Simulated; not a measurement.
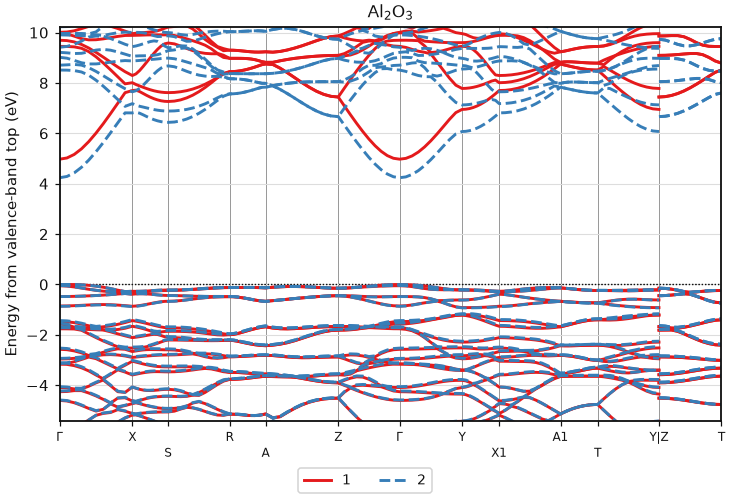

Band structures of Al2O3, space group Cmc2_1 (No. 36), 10 atoms in the primitive cell (a = 5.56 Å, b = 5.56 Å, c = 4.92 Å, α = 90.00°, β = 90.00°, γ = 59.29°), by two methods on the same cell. Each is counted from its own valence-band top.

Which curve is which? The methods: r2SCAN, PBEsol.

1 is r2SCAN; 2 is PBEsol. r2SCAN gives a gap of 4.97 eV along the path and PBEsol gives a gap of 4.24 eV along the path.

Settings. r2SCAN: built-in PAW, no spin polarisation, no spin-orbit coupling, 6×6×6 k mesh, 500 eV cutoff, Fermi-Dirac smearing of 0.05 eV. PBEsol: built-in PAW, no spin polarisation, no spin-orbit coupling, 6×6×6 k mesh, 420 eV cutoff, Fermi-Dirac smearing of 0.05 eV.

In reduced coordinates of the cell that was run, X is (0.331, −0.331, 0), S is (0, −0.5, 0), R is (0, −0.5, −0.5), A is (0.331, −0.331, −0.5), Z is (0, 0, −0.5), Y is (−0.5, −0.5, 0), X1 is (−0.331, −0.669, 0), A1 is (−0.331, −0.669, −0.5) and T is (−0.5, −0.5, −0.5). Bands are joined in order of energy. The PAW data sets were made with another functional. LDA, GGA and most meta-GGA functionals understate gaps. The usual form of Al2O3 is corundum.

Wall times with 10 atoms in the input: r2SCAN band structure, 28 s on 4 threads of Arm Neoverse V2; PBEsol band structure, 36 s on 4 threads of Arm Neoverse V1. The times give a sense of scale, and aren't a controlled comparison. The hosts were shared, and the program was a development build.
